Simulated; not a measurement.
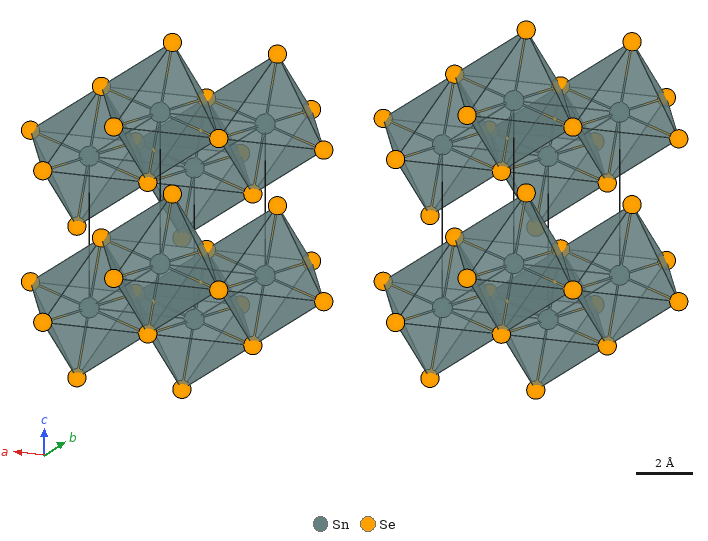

Two geometries of solid SnSe2 (set up in P-3m1), drawn at one scale. One is the start of a relaxation, the other its converged end. Style: polyhedral. Shown: the cell of the calculation, from a free direction.

All numbers below come from an electronic-structure code, DFT PBE, scalar-relativistic, plane waves, PAW. Settings: plane-wave cutoff 420 eV; k-point mesh 12 × 12 × 4; occupations gaussian; smearing width 0.02 eV; no spin polarisation; cell and atoms relaxed; force threshold 0.005 eV/Å; at most 80 steps.

> Which one is relaxed?

The right one is the relaxed one. The largest moves relative to the cell, 0.099 Å, are those of Se atoms. Sn stays in place. The volume changes by +9.2 %, with a = b 3.842 → 3.872 Å (+0.8 %), c 6.486 → 6.971 Å (+7.5 %). Near-neighbour distances that change, for instance: Se–Sn 2.721 → 2.746 Å. The space group stays P-3m1 (No. 164). Over 6 accepted moves (8 points after the start) the energy falls by 6.7 meV per atom. Largest force component: 0.25 eV/Å at the start, 0.00097 eV/Å at the end. Pressure: 1.87 GPa at the start and 0.01 GPa at the end. The line search rejected the trial step at point 1 of the run, counted from 0. At 1 point the geometry stayed and the basis and grid were re-selected for the new cell (energy shift of 0.5 meV per atom at most each time).

Limits of the set-up: without a dispersion correction the spacing of layers or molecules that only dispersion holds together is unreliable.

Time and hardware: a run of the PBE cell relaxation behind this (3 atoms in its input) took 96 s of wall time on one thread of Intel Xeon Platinum 8375C (Ice Lake), with a peak memory of 0.52 GiB. Launch command: `dft run input.yaml --threads 1 --pin off --max-ram 2560MiB --backend cpu --events-out ev --progress --plain --runs-dir out`. The host was shared, and the program was a development build.
